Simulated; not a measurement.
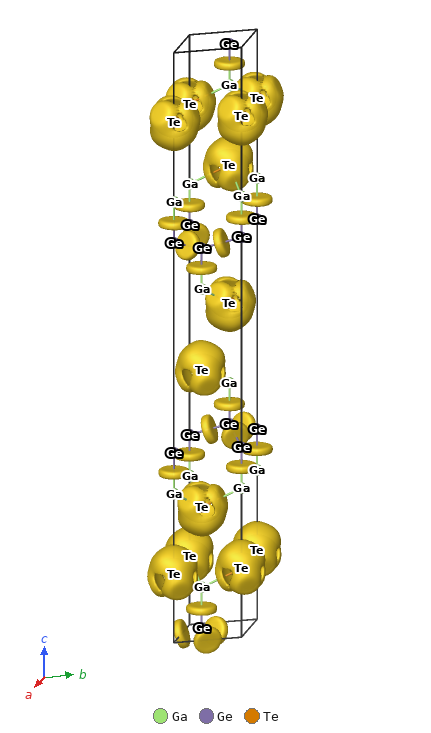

Figure 1: GaGeTe. Isosurface of the ELF at 0.6 (yellow), seen slightly off an axis. Only the valence region is drawn (cores and ρ < 0.01 e/Å³ removed). Sticks mark near contacts.

Space group R-3m; a structure from a database of computed crystals, not necessarily the ambient phase; started from the database structure prototype, which need not be the ambient phase.

Method: DFT, HSE06, plane waves, PAW.

Where are the electrons localised?

At this value the surface marks out six regions between bonded Ga–Ge atoms (shared pairs), nine regions between bonded Ge–Ge atoms (shared pairs) and six regions on Te in which the atom's valence shell and bonds are merged, counted in one cell of 18 atoms. Any copies at cell faces, edges or corners count once. Profiles from the grid: Ga–Ge (2.42 Å): the ELF peaks at about 0.75 between the atoms, as expected for a shared electron pair. Ge–Ge (2.47 Å): the ELF peaks at about 0.80 between the atoms, as expected for a covalent bond.

The HSE06 single point behind this (6 atoms in its input) took 3.5 min on 4 threads of Arm Neoverse V1, with a peak memory of 3.8 GiB. Command: `dft run input.yaml --threads 4 --pin off --max-ram 5529MiB --backend cpu --events-out ev --progress --plain --runs-dir out`. The host was shared, and the program was a development build.
